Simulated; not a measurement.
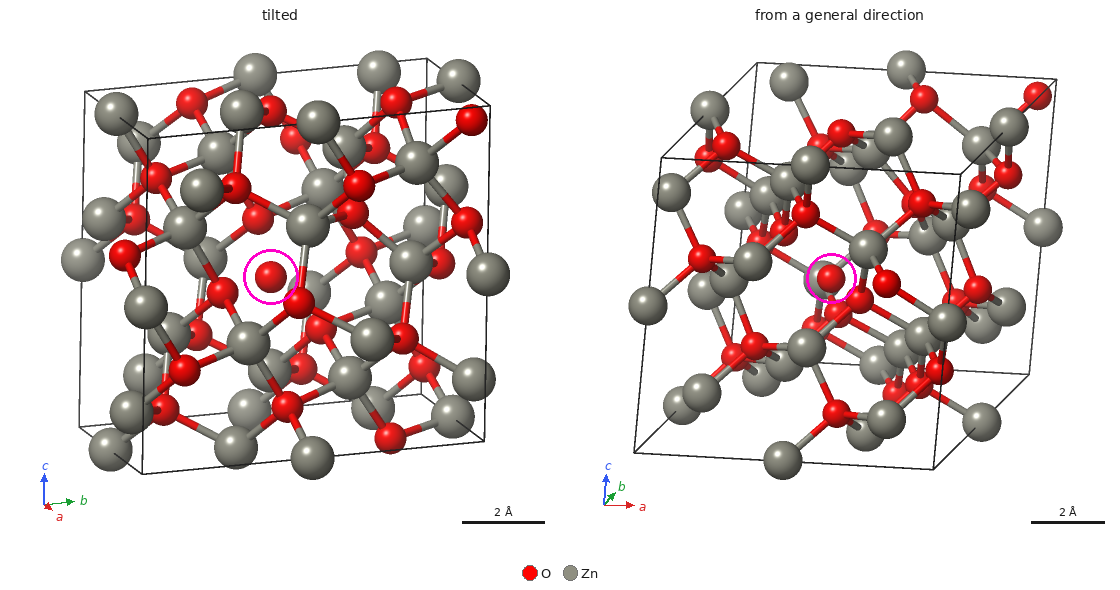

We look at a ball-and-stick model of the crystal slightly off an axis and from a general direction. The supercell is drawn as a box. The host is ZnO, in a cell of 48 sites, and the cell is neutral. A ring marks the defect's site.

**Spot the defect.**

Oxygen on a zinc site (an antisite). It has no bonds drawn to it.

The atoms were relaxed in the host's cell with DFT PBE, scalar-relativistic, plane waves, PAW.

The PBE relaxation behind this (48 atoms in its input) took 2.8 min of wall time on 4 threads (processor not recorded). The program was a development build.
